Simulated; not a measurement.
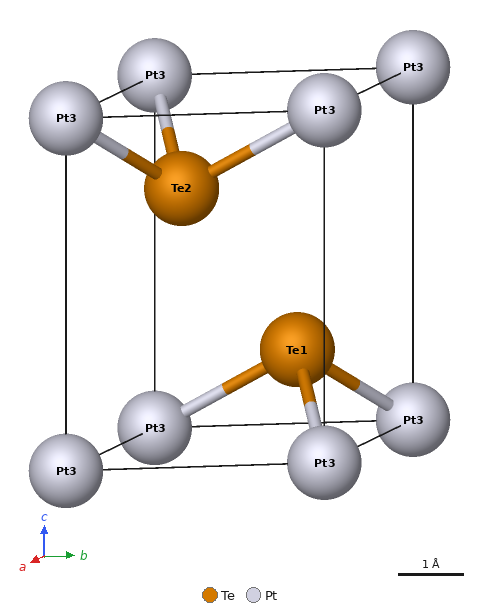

Reference structure: solid Te₂Pt (built on the Te2Pt-type type). Style: ball-and-stick. Shown: the cell of the calculation, slightly off an axis.

All numbers below come from DFT r2SCAN, scalar-relativistic, plane waves, PAW. (plane-wave cutoff 500 eV; k-point mesh 10 × 10 × 6; occupations gaussian; smearing width 0.05 eV; no spin polarisation)

The variant: The volume is changed by −1.6 %. The cell's shape and the atoms are relaxed at that volume.

What is the effect?

The volume changes by −1.6 %, with a = b 4.045 → 4.044 Å (0.0 %), c 5.514 → 5.426 Å (−1.6 %). The largest moves relative to the cell, 0.022 Å, are those of Te1 and Te2. Te1 goes along +c. Pt stays in place. The space group stays P-3m1 (No. 164). Energy change: +1.0 meV per atom. The pressure goes from 0.2 to 0.5 GPa. It is metallic before and after.

The changed structure in the same view:

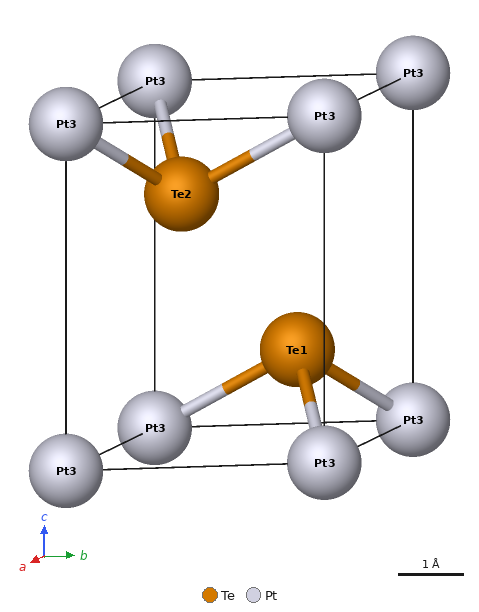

Limits of the set-up: without a dispersion correction the spacing of layers or molecules that only dispersion holds together is unreliable.

Run times: of two timed runs behind this (r2SCAN fixed-volume relaxation; inputs of 3 atoms), the shorter needed 7.9 s of wall time and the longer 8 s, on 4 threads of AMD EPYC 9R45 (Zen 5). The hosts were shared, and the program was a development build.
